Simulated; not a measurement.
# Field-gradient calculation, with input and output: Si3N4 (part 1 of 2)

The run: field-gradient calculation of Si3N4 (28 atoms in the cell). Method and program: DFT, PBE, plane waves, PAW, no spin polarisation.

The structure derives from an entry of the Crystallography Open Database. Some settings of this run were made unusual or wrong on purpose. Figures and captions count atoms from 1; the log counts them from 0 in places.

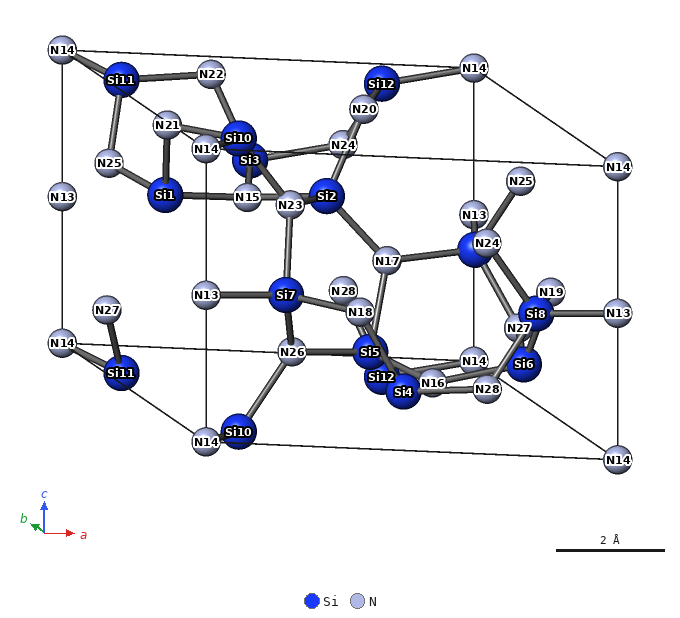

*The structure as given in the input (ball-and-stick view of the cell of the calculation, seen slightly off an axis; atoms are numbered from 1 in the order of the input).*

Near neighbours in the crystal (not all of them lie inside the picture): Si has 4 N at 1.68 to 1.79 Å; N has 3 Si at 1.68 to 1.79 Å.

**Input**
```yaml
crystal:
  lattice:
    - [7.766, 0.0, 0.0]
    - [-3.883, 6.7255532858, 0.0]
    - [0.0, 0.0, 5.6297]
  atoms:
    - { symbol: Si, position: [0.0781, 0.5071, 0.6764] }
    - { symbol: Si, position: [0.4929, 0.571, 0.6764] }
    - { symbol: Si, position: [0.429, 0.9219, 0.6764] }
    - { symbol: Si, position: [0.5071, 0.0781, 0.1764] }
    - { symbol: Si, position: [0.571, 0.4929, 0.1764] }
    - { symbol: Si, position: [0.9219, 0.429, 0.1764] }
    - { symbol: Si, position: [0.253, 0.1679, 0.46] }
    - { symbol: Si, position: [0.8321, 0.0851, 0.46] }
    - { symbol: Si, position: [0.9149, 0.747, 0.46] }
    - { symbol: Si, position: [0.1679, 0.253, 0.96] }
    - { symbol: Si, position: [0.0851, 0.8321, 0.96] }
    - { symbol: Si, position: [0.747, 0.9149, 0.96] }
    - { symbol: "N", position: [0.0, 0.0, 0.5] }
    - { symbol: "N", position: [0.0, 0.0, 0.0] }
    - { symbol: "N", position: [0.3333333333, 0.6666666667, 0.63] }
    - { symbol: "N", position: [0.6666666667, 0.3333333333, 0.13] }
    - { symbol: "N", position: [0.653, 0.6115, 0.4525] }
    - { symbol: "N", position: [0.3885, 0.0415, 0.4525] }
    - { symbol: "N", position: [0.9585, 0.347, 0.4525] }
    - { symbol: "N", position: [0.6115, 0.653, 0.9525] }
    - { symbol: "N", position: [0.0415, 0.3885, 0.9525] }
    - { symbol: "N", position: [0.347, 0.9585, 0.9525] }
    - { symbol: "N", position: [0.316, 0.3191, 0.7205] }
    - { symbol: "N", position: [0.6809, 0.9969, 0.7205] }
    - { symbol: "N", position: [0.0031, 0.684, 0.7205] }
    - { symbol: "N", position: [0.3191, 0.316, 0.2205] }
    - { symbol: "N", position: [0.9969, 0.6809, 0.2205] }
    - { symbol: "N", position: [0.684, 0.0031, 0.2205] }
kpoints:
  mp_grid: { grid: [4, 4, 5] }
scf:
  occupations: { method: fermi_dirac, width: 0.02 }
  convergence: { dr2_threshold: 1.0e-16 }
  max_iter: 75
hamiltonian:
  xc: pbe
  pseudopotentials: { kind: paw }
output:
  forces: true
  stress: true
  populations: true
  efg:
    quadrupole_moments_barn: { "N": 0.02044 }
    contact_densities: true
```

Machine: 1 thread of Arm Neoverse V1, 24 GiB of memory available, shared host.

Run as:
```bash
dft run input.yaml --threads 1 --pin off --max-ram 2560MiB --backend cpu --events-out ev --progress --plain --runs-dir out
```

**What the program printed**
```
Engine: dft, aarch64-unknown-linux-gnu
Pseudopotentials: kind: paw
Pseudopotential: Si, paw, valence charge 4, recommended cutoff 420 eV (normal), Si.paw
Pseudopotential: N, paw, valence charge 5, recommended cutoff 420 eV (normal), N.paw
Functional definition: PBE
  parameter kappa = 0.804
  parameter beta = 0.06672455060314922
  exchange = pbe_x(kappa = kappa, mu = beta*pi^2/3)
  correlation = pbe_c(beta = beta)
Crystal: 28 atoms, lattice volume = 294.043 Å³
Basis set: ecut = 420 eV, 5689 PW (Γ), exchange–correlation on 108×108×80 points (8 copies of the dense FFT grid, shifted against one another)
Bands: 92, of which v1, the nominal top of the filled ones, is band 64 counted from 1 (63 counted from 0)
Symmetry: 6 space group operations
Space group: P31c (ITA 159), of the structure as read, at distance tolerance 6.6e-5 Å
k-points: 14 of 80 (time reversal used)
Non-local potential: Si, projectors of the file, l = 0: 2, l = 1: 2, l = 2: 2
Non-local potential: N, projectors of the file, l = 0: 2, l = 1: 2, l = 2: 1
PAW form: soft (Blöchl's): semilocal exchange-correlation on the pseudo side does not see the compensation charge
PAW one-centre angular grid: Si, 110 points (default); XC on 64 Gauss nodes
PAW one-centre angular grid: N, 110 points (default); XC on 64 Gauss nodes
Initial density: superposition of atomic densities (neutral atoms: chi_scale 0, normalization atom), corrected by the library's trained network
Initial wavefunctions: pseudopotential atomic-orbital guess
Functional: x = pbe(κ = 0.804, μ = 0.2195149727645171), c = pbe(β = 0.06672455060314922)
SCF iter   1: F=—  HF=-13802.580698 eV  |F-HF|=—  |Δ(HF+E_count)|=         —  Δρ=2.24e-3  dr2=1.46e-2  ethr=1.77e-3  ⟨swp⟩=7.0  Hψ=6487  notcnv=0  defer=80
preconditioner: auto → Resta (q_TF=auto, 2.375 Å⁻¹)  ε∞=4.0  [insulator: Δε(μ)=4.575 eV  Ē_g=14.261 eV  σ=0.020 eV  W_gap=1.00  n_scr=58 (ndim 8)  ℏωp=24.5 eV  f_vac=0.030  D(μ)=0.00/eV (n_scr^D=0)  ε∞_Penn≈4.0]
SCF iter   2: F=—  HF=-13802.583282 eV  |F-HF|=—  |Δ(HF+E_count)|=   2.58e-3  Δρ=1.23e-3  dr2=4.12e-3  ethr=1.14e-5  ⟨swp⟩=2.1  Hψ=2355  notcnv=0  defer=309
SCF iter   3: F=—  HF=-13802.584156 eV  |F-HF|=—  |Δ(HF+E_count)|=   8.75e-4  Δρ=3.98e-4  dr2=6.15e-4  ethr=3.22e-6  ⟨swp⟩=2.0  Hψ=1611  notcnv=0  defer=309
SCF iter   4: F=—  HF=-13802.584136 eV  |F-HF|=—  |Δ(HF+E_count)|=   2.07e-5  Δρ=1.29e-4  dr2=6.03e-5  ethr=4.81e-7  ⟨swp⟩=2.0  Hψ=1699  notcnv=0  defer=309
SCF iter   5: F=—  HF=-13802.584416 eV  |F-HF|=—  |Δ(HF+E_count)|=   2.80e-4  Δρ=4.07e-5  dr2=9.52e-6  ethr=4.71e-8  ⟨swp⟩=2.0  Hψ=1699  notcnv=0  defer=309
SCF iter   6: F=—  HF=-13802.584306 eV  |F-HF|=—  |Δ(HF+E_count)|=   1.10e-4  Δρ=1.20e-5  dr2=6.36e-7  ethr=7.44e-9  ⟨swp⟩=2.4  Hψ=1888  notcnv=0  defer=309
SCF iter   7: F=—  HF=-13802.584307 eV  |F-HF|=—  |Δ(HF+E_count)|=   1.22e-6  Δρ=6.80e-6  dr2=1.47e-7  ethr=4.97e-10  ⟨swp⟩=2.0  Hψ=1873  notcnv=0  defer=309
SCF iter   8: F=—  HF=-13802.584307 eV  |F-HF|=—  |Δ(HF+E_count)|=   4.81e-8  Δρ=2.27e-6  dr2=1.46e-8  ethr=1.14e-10  ⟨swp⟩=2.0  Hψ=1861  notcnv=0  defer=309
SCF iter   9: F=—  HF=-13802.584307 eV  |F-HF|=—  |Δ(HF+E_count)|=   1.42e-8  Δρ=7.40e-7  dr2=1.54e-9  ethr=1.14e-11  ⟨swp⟩=2.0  Hψ=1847  notcnv=0  defer=309
SCF iter  10: F=—  HF=-13802.584307 eV  |F-HF|=—  |Δ(HF+E_count)|=   1.31e-9  Δρ=2.30e-7  dr2=1.50e-10  ethr=1.20e-12  ⟨swp⟩=2.0  Hψ=1875  notcnv=0  defer=309
SCF iter  11: F=—  HF=-13802.584307 eV  |F-HF|=—  |Δ(HF+E_count)|=  2.00e-10  Δρ=4.50e-8  dr2=7.35e-12  ethr=1.17e-13 (applied; sched 1.00e-12)  ⟨swp⟩=2.0  Hψ=1859  notcnv=0  defer=309
SCF iter  12: F=—  HF=-13802.584307 eV  |F-HF|=—  |Δ(HF+E_count)|=  2.00e-11  Δρ=2.83e-8  dr2=2.36e-12  ethr=5.74e-15 (applied; sched 1.00e-12)  ⟨swp⟩=2.1  Hψ=1876  notcnv=0  defer=309
SCF iter  13: F=—  HF=-13802.584307 eV  |F-HF|=—  |Δ(HF+E_count)|=  1.82e-12  Δρ=5.83e-9  dr2=1.05e-13  ethr=1.85e-15 (applied; sched 1.00e-12)  ⟨swp⟩=2.0  Hψ=1780  notcnv=0  defer=309
SCF iter  14: F=—  HF=-13802.584307 eV  |F-HF|=—  |Δ(HF+E_count)|=  3.64e-12  Δρ=1.17e-9  dr2=6.44e-15  ethr=8.24e-17 (applied; sched 1.00e-12)  ⟨swp⟩=2.1  Hψ=1740  notcnv=0  defer=309
SCF iter  15: F=—  HF=-13802.584307 eV  |F-HF|=—  |Δ(HF+E_count)|=    0.00e0  Δρ=3.41e-10  dr2=4.14e-16  ethr=5.03e-18 (applied; sched 1.00e-12)  ⟨swp⟩=2.0  Hψ=1872  notcnv=0  defer=309
SCF iter  16: F=—  HF=-13802.584307 eV  |F-HF|=—  |Δ(HF+E_count)|=  3.64e-12  Δρ=2.01e-10  dr2=1.21e-16  ethr=1.00e-12  ⟨swp⟩=13.6  Hψ=5429  notcnv=0
SCF iter  17: F=-13802.584307 eV  HF=-13802.584307 eV  |F-HF|=1.82e-12  |Δ(HF+E_count)|=  3.64e-12  Δρ=3.67e-11  dr2=4.02e-18  ethr=1.00e-12  ⟨swp⟩=2.0  Hψ=1745  notcnv=0
SCF 1 converged in 17 iterations: F = -13802.584307 eV  dr2 = 4.02e-18
  greatest PAW one-centre occupation: 0.792 electrons in one spin orbital (limit 2), on the N atom at site 13 (counted from 0), in its partial waves of l = 0
```

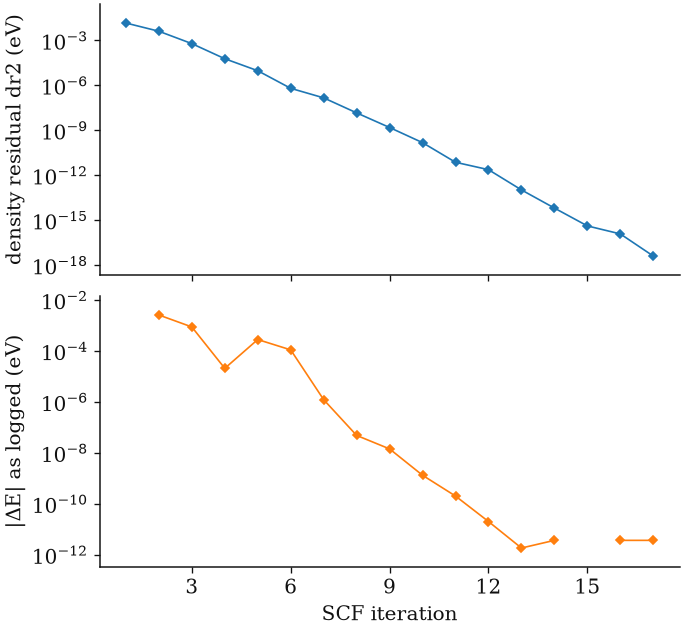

*Convergence of the self-consistent field: density residual dr2 and size of the energy change against the SCF iteration.*

The residual falls at every step.

```
SCF converged after 17 iterations
Free energy (F): -13802.584307 eV
Harris-Foulkes:  -13802.584307 eV  (|F-HF|=1.82e-12)
Internal energy: -13802.584307 eV  (E = F + TS)
E sigma→0 (E₀):  -13802.584307 eV
Fermi energy:    10.211798 eV
--- Per-component energies (eV) ---
  E_band       = 109.659952
  E_kinetic    = 2704.259713
  E_local      = -4301.674766  (includes V_loc(G=0)·N_el)
  E_nonlocal   = 1020.441158
  E_hartree    = 1429.901089
  E_xc         = -1654.752207
  E_vxc        = -1825.154055  (∫ρ·V_xc dr)
  E_paw        = -8200.781732  (= ΣΔE_a)
  E_vpaw       = -348.015958  (= ΣTr[D̂ρ^β])
  E_aug_tail   = 0.001682  (compensation charges beyond the density's cutoff)
  E_ewald      = -4799.979244
  E_smearing   = -0.000000  (= −TS)
  E_closure    = -0.000000  (closes the sum)
  Σ components = -13802.584307   (vs F -13802.584307, Δ=0.00e0)
--- Forces (eV/Å), atoms counted from 1 ---
  atom   1  Si     0.63549677     1.41106642     0.87231606
  atom   2  Si    -1.53976775    -0.15517686     0.87231606
  atom   3  Si     0.90427098    -1.25588956     0.87231606
  atom   4  Si     0.90427098     1.25588956     0.87231606
  atom   5  Si     0.63549677    -1.41106642     0.87231606
  atom   6  Si    -1.53976775     0.15517686     0.87231606
  atom   7  Si     0.11693712    -0.34415624     2.20903486
  atom   8  Si     0.23957949     0.27334864     2.20903486
  atom   9  Si    -0.35651661     0.07080760     2.20903486
  atom  10  Si    -0.35651661    -0.07080760     2.20903486
  atom  11  Si     0.11693712     0.34415624     2.20903486
  atom  12  Si     0.23957949    -0.27334864     2.20903486
  atom  13  N     -0.00000000     0.00000000    -1.20041271
  atom  14  N     -0.00000000    -0.00000000    -1.20041271
  atom  15  N     -0.00000000    -0.00000000    -0.12939091
  atom  16  N     -0.00000000     0.00000000    -0.12939091
  atom  17  N      1.12478546     0.45522466    -0.86717683
  atom  18  N     -0.95662885     0.74648045    -0.86717683
  atom  19  N     -0.16815661    -1.20170511    -0.86717683
  atom  20  N     -0.16815661     1.20170511    -0.86717683
  atom  21  N      1.12478546    -0.45522466    -0.86717683
  atom  22  N     -0.95662885    -0.74648045    -0.86717683
  atom  23  N      0.74596411    -0.19170292    -1.77090611
  atom  24  N     -0.20696245     0.74187533    -1.77090611
  atom  25  N     -0.53900165    -0.55017241    -1.77090611
  atom  26  N     -0.53900165     0.55017241    -1.77090611
  atom  27  N      0.74596411     0.19170292    -1.77090611
  atom  28  N     -0.20696245    -0.74187533    -1.77090611
  max |Σ_I F_I| component: 6.16e-7 eV/Å
--- Stress (GPa, compression-positive) ---
        3.125549      -0.000000       0.000000
        0.000000       3.125549       0.000000
        0.000000       0.000000       7.499566
  P = ⅓ Tr σ = 4.5836 GPa (45.836 kbar)
```

Run times: of two timed runs behind this (inputs of 28 atoms), the shorter needed 70 s of wall time and the longer 95 s, on one thread of Arm Neoverse V1. The machines were shared with other jobs. The program was a development build.
